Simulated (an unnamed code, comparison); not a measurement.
System: MnB₄ (monoclinic, Peierls-distorted), space group P2_1/c (No. 14).

Calculation (unnamed code): density functional and related methods for the ideal system with static nuclei, beside a published experiment.

- measurement temperature: 300 K
- method: PBEsol
- wave cutoff: 420 eV
- k mesh: 8x8x8

The measurement: single-crystal X-ray diffraction; bulk crystal.

What does the calculation give for the comparison of calculated and measured values of the lattice constant? The cases: a; b; c.

The mean deviation, computed less measured, is −0.065 Å and the mean absolute deviation 0.065 Å; every computed value is too low. The values, computed (measured): a 5.393 (5.476); b 5.334 (5.367); c 5.422 (5.502).

```json
{"value": "a", "computed lattice constant (Å)": "5.393", "measured": "5.476"}
{"value": "b", "computed lattice constant (Å)": "5.334", "measured": "5.367"}
{"value": "c", "computed lattice constant (Å)": "5.422", "measured": "5.502"}
```

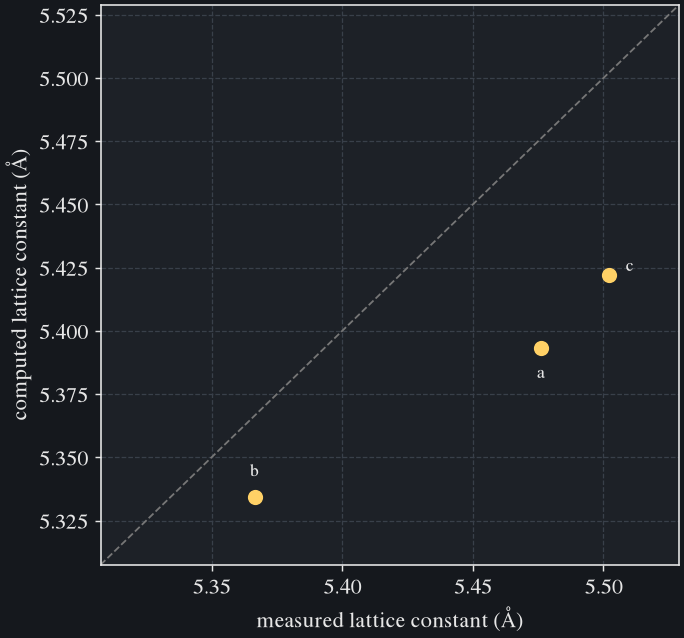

The dashed line marks perfect agreement.

Note: about the measurement of a: crystals show twinning (pseudo-orthorhombic cell); same cell edge in the same P2₁/c setting, room temperature against static; about the measurement of b: crystals show twinning (pseudo-orthorhombic cell); same cell edge along the unique axis, room temperature against static; about the measurement of c: crystals show twinning (pseudo-orthorhombic cell); same cell edge in the same P2₁/c setting, room temperature against static.

Notes kept with the whole set of runs made for this paper; some concern runs or levels that aren't shown here:
- The crystal is metallic or has a gap under 0.25 eV in these runs, so it is treated with smearing and without the long-range dipole term; phonons and elastic constants depend on mesh and smearing, which were not converged separately.
- The levels differ in their occupations: smearing of 0.1 eV for LDA, PBEsol; smearing of 0.15 eV for PBEsol.
- Plain PBE (with or without D3, U or spin-orbit coupling) is not among the levels shown.
- r2SCAN is not among the levels shown.

Wall time of the runs with 20 atoms in the input, where recorded: LDA single point, 7.5 s; PBEsol single point, 9.1 s; LDA cell relaxation (2 runs), 31 s to 3.8 min each; PBEsol cell relaxation (2 runs), 5.1 to 6.9 min each; PBEsol elastic-constant run, 72 min. They ran on 8 threads of AMD EPYC (Zen 3). Launch command: `dft run input.yaml --threads 8 --pin off --max-ram 22528MiB --backend cpu --events-out ev --progress --plain --runs-dir out`. Each time covers all that its run computed. The hosts were shared with other jobs. The unnamed code was a development build.
